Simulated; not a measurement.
**From Fe to Cr**

System: Fe (Fm-3m, 1 atom in the cell).
Method of run 1: DFT PBEsol, scalar-relativistic, plane waves, PAW, spin-polarised.
System of run 2: Cr (Fm-3m, 1 atom in the cell).

On run 1: The structure was made by swapping elements on the sites of another compound; it need not be a known phase. On run 2: The structure was made by swapping elements on the sites of another compound; it need not be a known phase. It belongs to a series of runs on one base structure; here: Al -> Cr on all its sites, cell and atoms relaxed. Text and figures count atoms from 1; the logs count them from 0 in places.

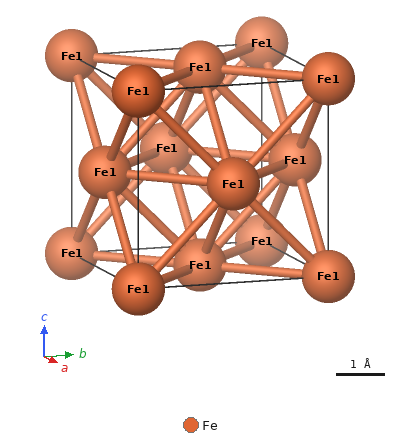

The input geometry (ball-and-stick view of the cell 4 times as large as that of the calculation, set on its symmetry axes, seen slightly off an axis; atoms are numbered from 1 in the order of the input). An atom can appear more than once, as a periodic image. Near neighbours in the periodic cell (some may lie outside the picture): Fe has 12 Fe at 3.01 Å.

## Input, run 1
```yaml
crystal:
  lattice:
    - [0.0, 2.1278227894, 2.1278227894]
    - [2.1278227894, 0.0, 2.1278227894]
    - [2.1278227894, 2.1278227894, 0.0]
  atoms:
    - { symbol: Fe, position: [0.0, 0.0, 0.0], spin: 3.49 }
basis:
  ecutwfc: 420
kpoints:
  mp_grid: { grid: [8, 8, 8] }
hamiltonian:
  xc: pbesol
scf:
  occupations: { method: gaussian, width: 0.1 }
output:
  forces: true
  stress: true
  eigenvalues: true
  populations: true
magnetization:
  spin_polarized: true
relax:
  adjacent_minimum: "off"
  f_tol: 0.05
  max_steps: 60
  cell: { stress_tol: 0.5 }
```

Command:
```bash
dft run input.yaml --threads 1 --pin off --max-ram 2560MiB --backend cpu --events-out ev --progress --plain --runs-dir out
```

Hardware: 1 thread of Intel Xeon (Granite Rapids), 192 GiB of memory available, shared host.

## Output, shortened to warnings, some set-up lines, iterations and results (run 1)
```
Basis set: ecut = 420 eV, 339 PW (Γ), exchange–correlation on 48×48×48 points (8 copies of the dense FFT grid, shifted against one another)
Symmetry: 48 space group operations
k-points: 29 of 512
Initial density: superposition of atomic densities (chi_scale 0.1, normalization cell)
[...]
SCF iter   1: F=—  HF=-4447.281639 eV  |F-HF|=—  |Δ(HF+E_count)|=         —  Δρ=3.38e-2 (↑9.17e-3 ↓3.38e-2)  dr2=1.79e-1  dr2_m=4.92e-2  M=3.250 μB ∫|m|=3.331 μB  β_m=0.30  …
SCF iter   2: F=—  HF=-4447.293339 eV  |F-HF|=—  |Δ(HF+E_count)|=         —  Δρ=1.83e-2 (↑8.77e-3 ↓1.83e-2)  dr2=2.76e-2  dr2_m=2.56e-2  M=3.215 μB ∫|m|=3.312 μB  β_m=0.30  …
SCF iter   3: F=—  HF=-4447.341155 eV  |F-HF|=—  |Δ(HF+E_count)|=   4.78e-2  Δρ=1.08e-2 (↑1.07e-2 ↓1.08e-2)  dr2=6.07e-3  dr2_m=1.59e-2  M=3.214 μB ∫|m|=3.317 μB  β_m=0.51  …
SCF iter   4: F=—  HF=-4447.426109 eV  |F-HF|=—  |Δ(HF+E_count)|=   8.50e-2  Δρ=5.90e-3 (↑2.66e-3 ↓5.90e-3)  dr2=2.49e-3  dr2_m=2.02e-3  M=3.186 μB ∫|m|=3.311 μB  β_m=0.53  …
SCF iter   5: F=—  HF=-4447.447098 eV  |F-HF|=—  |Δ(HF+E_count)|=   2.10e-2  Δρ=4.86e-3 (↑2.18e-3 ↓4.86e-3)  dr2=4.32e-3  dr2_m=1.45e-3  M=3.130 μB ∫|m|=3.285 μB  β_m=0.77  …
[... 63 lines ...]
SCF iter   6: F=—  HF=-4448.646448 eV  |F-HF|=—  |Δ(HF+E_count)|=   8.83e-7  Δρ=2.06e-5 (↑2.06e-5 ↓3.73e-6)  dr2=2.32e-8  dr2_m=1.18e-8  M=2.686 μB ∫|m|=2.749 μB  β_m=0.86  …
SCF iter   7: F=—  HF=-4448.646448 eV  |F-HF|=—  |Δ(HF+E_count)|=   4.32e-8  Δρ=4.38e-6 (↑4.38e-6 ↓1.52e-6)  dr2=2.31e-9  dr2_m=2.34e-10  M=2.686 μB ∫|m|=2.749 μB  β_m=0.93  …
SCF iter   8: F=-4448.646448 eV  HF=-4448.646448 eV  |F-HF|=1.27e-10  |Δ(HF+E_count)|=  7.43e-10  Δρ=7.26e-7 (↑7.26e-7 ↓6.09e-7)  dr2=1.42e-10  dr2_m=4.33e-13  M=2.686 μB …
SCF 7 converged in 8 iterations: F = -4448.646448 eV  dr2 = 1.42e-10
relax step   7: F+E_penalty+E_count = -4448.64644777 eV  Δ(F+E_penalty+E_count) = +2.456e-3 eV  max|allowed force component| = 0.000e0 eV/Å  Δτ_max = 0.0000 Å  P = +0.084 GPa …
basis re-selected at this cell: Δ(F+E_penalty+E_count) = +2.456e-3 eV, ΔP = -0.036 GPa vs the last step (what re-selecting the basis moved, of the pressure what is left beyond the Pulay correction that the steps carried, after the strain that the cell walked since its last selection, with what the …
SCF converged after 8 iterations
Magnetization: 2.6864 μB (9.3432 up, 6.6568 down)
Absolute magnetization: 2.7491 μB (∫|ρ↑−ρ↓|, with the PAW one-centre terms)
Spin contamination: 0.0355 ħ² per cell (⟨S²⟩ above its minimum at these occupations)
Per-site moments (μB) at R_I (Å): [(2.697558467519793, 1.0500258663235438)]
Free energy (F): -4448.646448 eV
Harris-Foulkes:  -4448.646448 eV  (|F-HF|=1.27e-10)
Internal energy: -4448.639477 eV  (E = F + TS)
E sigma→0 (E₀):  -4448.642963 eV
Entropy (-TS):   -0.006970 eV (-6.970 meV/atom)
Fermi energy:    17.894102 eV
--- Per-component energies (eV) ---
  E_band       = -220.033120
  E_kinetic    = 349.377840
  E_local      = -2098.400045  (includes V_loc(G=0)·N_el)
  E_nonlocal   = 221.863796
  E_hartree    = 878.467605
  E_xc         = -116.693269
  E_vxc        = -150.865341  (∫ρ·V_xc dr)
  E_paw        = -1335.981841  (= ΣΔE_a)
  E_vpaw       = -298.946054  (= ΣTr[D̂ρ^β])
  E_aug_tail   = 0.000757  (compensation charges beyond the density's cutoff)
  E_ewald      = -2347.453522
  E_core_change = 0.179202  (= ΣΔE_core)
  E_smearing   = -0.006970  (= −TS)
  E_closure    = 0.000000  (closes the sum)
  Σ components = -4448.646448   (vs F -4448.646448, Δ=0.00e0)
--- Forces (eV/Å), atoms counted from 1 ---
  atom   1  Fe    -0.00000000     0.00000000    -0.00000000
  max |Σ_I F_I| component: 3.90e-32 eV/Å
--- Stress (GPa, compression-positive) ---
        0.084029      -0.000000      -0.000000
       -0.000000       0.084029      -0.000000
       -0.000000      -0.000000       0.084029
  P = ⅓ Tr σ = 0.0840 GPa (0.840 kbar)
--- Relaxed structure (6 steps of the walk, 6 accepted, 1 SCFs on fresh bases) ---
  F+E_penalty+E_count = -4448.64644777 eV   max|allowed force component| = 0.000e0 eV/Å   (the final SCF, on the basis selected at the relaxed cell)
[...]
```

The input of run 2 differs as follows (lines with − go, lines with + come):
```diff
-    - [0.0, 2.1278227894, 2.1278227894]
-    - [2.1278227894, 0.0, 2.1278227894]
-    - [2.1278227894, 2.1278227894, 0.0]
+    - [0.0, 2.2033871507, 2.2033871507]
+    - [2.2033871507, 0.0, 2.2033871507]
+    - [2.2033871507, 2.2033871507, 0.0]
-    - { symbol: Fe, position: [0.0, 0.0, 0.0], spin: 3.49 }
+    - { symbol: Cr, position: [0.0, 0.0, 0.0], spin: 4.13 }
```

What does this change do to the results?

The total energies belong to different systems, so their difference says nothing on which is more stable or more accurate. The net moment of the cell goes from 2.69 to 0.00 μB. The pressure goes from 0.08 to −0.49 GPa. The volume per atom goes from 11.66 to 11.54 Å³. The SCF takes 78 iterations over all geometry steps against 59.

## Output, shortened to warnings, some set-up lines, iterations and results (run 2)
```
WARN: the net moment that the starting moments add up to was not kept: the SCF closed with a net magnetisation of 4.1e-1 μB in size, at most 0.1 of the 4.13 μB that the starting moments add up to as vectors. Its absolute magnetisation is 4.2e-1 μB, where they sum to 4.13 μB in size (1 site): that figure counts also what cancels out within the cell. The system's net moment may be that small; this …
WARN: the starting moments were not kept: the SCF closed with an absolute magnetisation of 8.1e-7 μB, where they sum to 4.13 μB in size (1 site). That is at most 0.1 of that sum. Measured as dr2_m measures the in/out step, that magnetisation stands 4.3e-13 eV from none, at or under the dr2_threshold of 1.0e-7 eV: it is no larger than a step whose dr2_m would equal this threshold. The system may …
Basis set: ecut = 420 eV, 411 PW (Γ), exchange–correlation on 48×48×48 points (8 copies of the dense FFT grid, shifted against one another)
Symmetry: 48 space group operations
k-points: 29 of 512
Initial density: superposition of atomic densities (chi_scale 0.1, normalization cell)
[...]
SCF iter   1: F=—  HF=-3347.195229 eV  |F-HF|=—  |Δ(HF+E_count)|=         —  Δρ=5.68e-2 (↑5.68e-2 ↓3.07e-2)  dr2=1.72e0  dr2_m=4.08e-2  M=3.917 μB ∫|m|=3.917 μB  β_m=0.30  …
SCF iter   2: F=—  HF=-3347.136090 eV  |F-HF|=—  |Δ(HF+E_count)|=   5.91e-2  Δρ=2.46e-2 (↑2.46e-2 ↓2.32e-2)  dr2=5.98e-1  dr2_m=2.66e-3  M=3.970 μB ∫|m|=3.970 μB  β_m=0.45  …
SCF iter   3: F=—  HF=-3347.110994 eV  |F-HF|=—  |Δ(HF+E_count)|=   2.51e-2  Δρ=1.35e-2 (↑1.35e-2 ↓9.56e-3)  dr2=2.10e-2  dr2_m=1.84e-2  M=4.019 μB ∫|m|=4.019 μB  β_m=0.69  …
SCF iter   4: F=—  HF=-3347.103448 eV  |F-HF|=—  |Δ(HF+E_count)|=         —  Δρ=9.77e-3 (↑9.77e-3 ↓3.70e-3)  dr2=6.83e-3  dr2_m=8.66e-3  M=4.076 μB ∫|m|=4.076 μB  β_m=0.69  …
SCF iter   5: F=—  HF=-3347.104521 eV  |F-HF|=—  |Δ(HF+E_count)|=   1.07e-3  Δρ=8.20e-3 (↑8.20e-3 ↓1.56e-3)  dr2=1.51e-2  dr2_m=2.78e-3  M=4.011 μB ∫|m|=4.012 μB  β_m=0.53  …
[... 82 lines ...]
SCF iter   6: F=—  HF=-3348.783083 eV  |F-HF|=—  |Δ(HF+E_count)|=   7.26e-8  Δρ=4.09e-6 (↑4.04e-6 ↓4.09e-6)  dr2=6.20e-9  dr2_m=7.99e-14  M=0.000 μB ∫|m|=0.000 μB  β_m=0.84  …
SCF iter   7: F=—  HF=-3348.783083 eV  |F-HF|=—  |Δ(HF+E_count)|=   2.18e-8  Δρ=3.59e-7 (↑3.33e-7 ↓3.59e-7)  dr2=4.49e-11  dr2_m=2.46e-14  M=0.000 μB ∫|m|=0.000 μB  β_m=0.92  …
SCF iter   8: F=-3348.783083 eV  HF=-3348.783083 eV  |F-HF|=4.55e-13  |Δ(HF+E_count)|=  1.04e-10  Δρ=5.81e-8 (↑5.81e-8 ↓4.62e-8)  dr2=1.01e-12  dr2_m=5.65e-15  M=0.000 μB …
SCF 7 converged in 8 iterations: F = -3348.783083 eV  dr2 = 1.01e-12
relax step   7: F+E_penalty+E_count = -3348.78308319 eV  Δ(F+E_penalty+E_count) = +2.073e-3 eV  max|allowed force component| = 0.000e0 eV/Å  Δτ_max = 0.0000 Å  P = -0.491 GPa …
basis re-selected at this cell: Δ(F+E_penalty+E_count) = +2.073e-3 eV, ΔP = -0.008 GPa vs the last step (what re-selecting the basis moved, of the pressure what is left beyond the Pulay correction that the steps carried, after the strain that the cell walked since its last selection, with what the …
SCF converged after 8 iterations
Magnetization: 0.0000 μB (7.0000 up, 7.0000 down)
Absolute magnetization: 0.0000 μB (∫|ρ↑−ρ↓|, with the PAW one-centre terms)
Spin contamination: 0.0000 ħ² per cell (⟨S²⟩ above its minimum at these occupations)
Per-site moments (μB) at R_I (Å): [(4.4300034637717575e-7, 1.0462886611816666)]
Free energy (F): -3348.783083 eV
Harris-Foulkes:  -3348.783083 eV  (|F-HF|=4.55e-13)
Internal energy: -3348.772584 eV  (E = F + TS)
E sigma→0 (E₀):  -3348.777834 eV
Entropy (-TS):   -0.010499 eV (-10.499 meV/atom)
Fermi energy:    18.935734 eV
--- Per-component energies (eV) ---
  E_band       = -143.670115
  E_kinetic    = 343.731867
  E_local      = -1175.549060  (includes V_loc(G=0)·N_el)
  E_nonlocal   = 80.398004
  E_hartree    = 512.471152
  E_xc         = -139.224863
  E_vxc        = -178.400492  (∫ρ·V_xc dr)
  E_paw        = -1167.071329  (= ΣΔE_a)
  E_vpaw       = -238.793139  (= ΣTr[D̂ρ^β])
  E_aug_tail   = 0.000357  (compensation charges beyond the density's cutoff)
  E_ewald      = -1803.688711
  E_core_change = 0.160000  (= ΣΔE_core)
  E_smearing   = -0.010499  (= −TS)
  E_closure    = 0.000000  (closes the sum)
  Σ components = -3348.783083   (vs F -3348.783083, Δ=0.00e0)
--- Forces (eV/Å), atoms counted from 1 ---
  atom   1  Cr    -0.00000000     0.00000000    -0.00000000
  max |Σ_I F_I| component: 6.98e-32 eV/Å
--- Stress (GPa, compression-positive) ---
       -0.490918      -0.000000      -0.000000
       -0.000000      -0.490918       0.000000
       -0.000000       0.000000      -0.490918
  P = ⅓ Tr σ = -0.4909 GPa (-4.909 kbar)
--- Relaxed structure (6 steps of the walk, 6 accepted, 1 SCFs on fresh bases) ---
  F+E_penalty+E_count = -3348.78308319 eV   max|allowed force component| = 0.000e0 eV/Å   (the final SCF, on the basis selected at the relaxed cell)
[...]
```

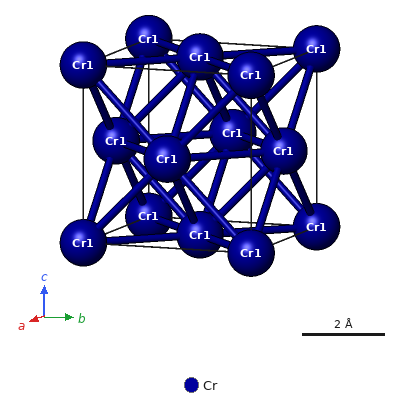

The input structure of run 2 (ball-and-stick view of the cell 4 times as large as that of the calculation, set on its symmetry axes, seen slightly off an axis; atoms are numbered from 1 in the order of the input). An atom can appear more than once, as a periodic image.

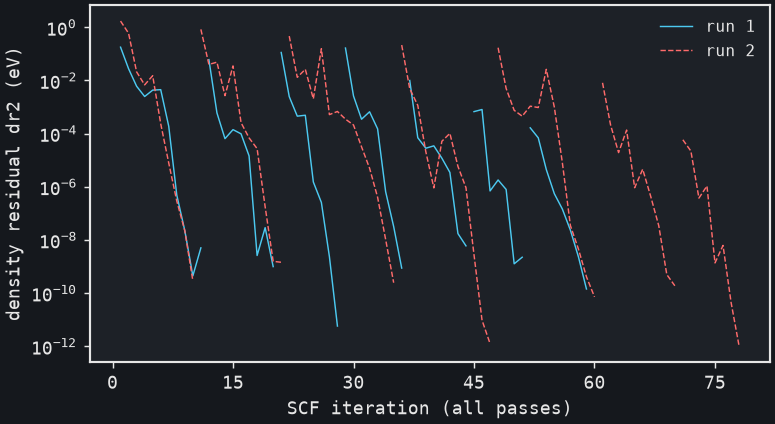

Convergence of the two runs: density residual dr2 against the SCF iteration. A break in a curve parts two SCF passes. Run 1 takes 59 iterations in all, and run 2 takes 78.

## The two runs side by side

| quantity | run 1 | run 2 |
| --- | --- | --- |
| outcome | converged | converged |
| free energy per atom (eV) | −4448.6464 | −3348.7831 |
| energy per atom, smearing taken to zero (eV) | −4448.6430 | −3348.7778 |
| gap on the mesh (eV) | 0.00 | 0.00 |
| net moment of the cell (μB) | 2.69 | 0.00 |
| absolute moment of the cell (μB) | 2.75 | 0.00 |
| pressure (GPa) | 0.08 | −0.49 |
| volume per atom (Å³) | 11.66 | 11.54 |
| largest force (eV/Å) | 0.000 | 0.000 |
| SCF iterations | 59 | 78 |
| irreducible k-points | 29 | 29 |
| wall time (shared host) | 5.3 s | 6.6 s |

For run 2: Warnings: starting moments were lost or changed.
